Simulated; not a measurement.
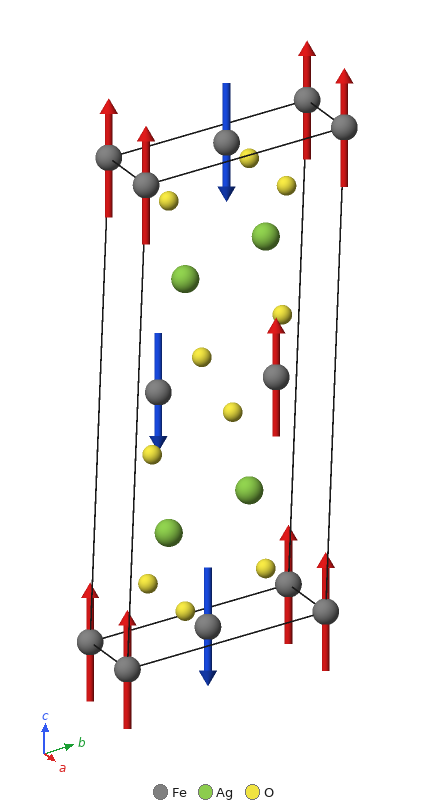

Spheres-only representation of a periodic structure, projected slightly off an axis. The parallelepiped is the cell (the run's own, in a reduced setting). Arrows are the site magnetic moments above 0.25 μB (those induced on non-metal atoms are left out); longer means larger, and red and blue are up and down (without spin-orbit coupling the axis itself is arbitrary).

This is the lowest state found for FeAgO$_{2}$. Theory: DFT, PAW plane waves, PBE+U. Numerical settings: plane-wave cutoff 420 eV, k-points about 0.35 Å⁻¹ apart, Methfessel-Paxton smearing of 0.28 eV, U_eff = 4.98 eV on Fe d, collinear spins.

> What do the arrows say about the order?

Antiferromagnetic (within this cell). Site moments: 2 Fe +3.9 μB and 2 Fe −3.9 μB. The net spin moment of the whole cell is 0.0 μB.

The model is a structure as deposited in the Crystallography Open Database, scaled to 98.1 % of the listed volume; its atoms and cell weren't optimised. It went into a calculation with the program.

At this level of theory the cell isn't at rest (compressed, at 10 GPa), so its distances can differ from those at equilibrium, the more so the softer the solid, and its magnetic state may change on relaxation.

Time and hardware: the run behind this (16 atoms in its input) took 5.8 min of wall time on 2 threads (processor not recorded). The program was a development build.
